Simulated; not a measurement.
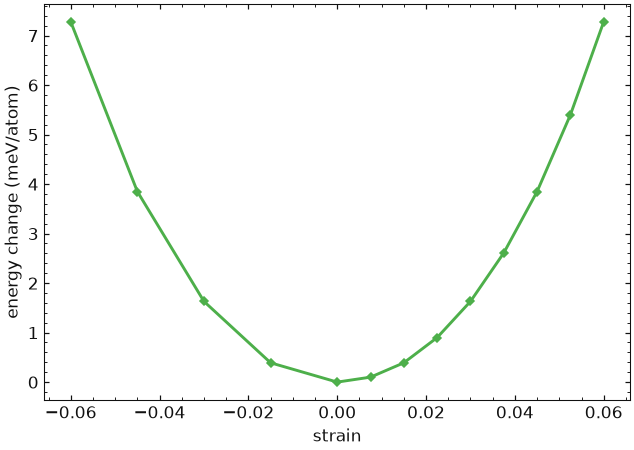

Plotted: energy change against strain for AlCu, space group Pm-3m (No. 221).

Starting cell:
```xyz
2
Lattice="2.9560 0.0000 0.0000 0.0000 2.9560 0.0000 0.0000 0.0000 2.9560" Properties=species:S:1:pos:R:3 pbc="T T T"
Al    0.0000    0.0000    0.0000
Cu    1.4780    1.4780    1.4780
```

Calculation: homogeneous strain of a crystal along one Voigt pattern with engineering shear, fractional coordinates fixed, by plane-wave density functional theory with PAW datasets, free energies less that of the undisturbed cell; scalar-relativistic. Level: PBEsol, no spin polarisation.

wave cutoff 420 eV; k mesh 20×20×20; occupations Gaussian; smearing width 0.15 eV; k shift (0, 0, 0) (mesh steps); start relaxed; strain pattern (0, 0, 0, 0, 0, 1) (xx yy zz yz xz xy with engineering shear).

The points at strain −0.045, −0.015, 0.03 and 0.06 follow from computed ones by symmetry.

**At which strain is the energy change least?**

The lowest computed point is at strain 0.0000 (0.00 meV/atom), and no other minimum shows.

**Which elastic constant follows from the slope of the stress, and how large is it?**

The slope of stress against strain at the start, which at zero pressure is the clamped-ion constant C66, is 43.4 GPa.

Timing: 9 of the runs behind this (PBEsol single point; inputs of 2 atoms) needed 6.1 to 10 s of wall time each (median 7.8 s), on 1 to 2 threads of AMD EPYC (Zen 3) or AMD EPYC 9R45 (Zen 5). Launch command of the longest: `dft run input.yaml --threads 1 --pin off --max-ram 2560MiB --backend cpu --events-out ev --progress --plain --runs-dir out`. The hosts were shared, so the times are rough. The program was a development build.
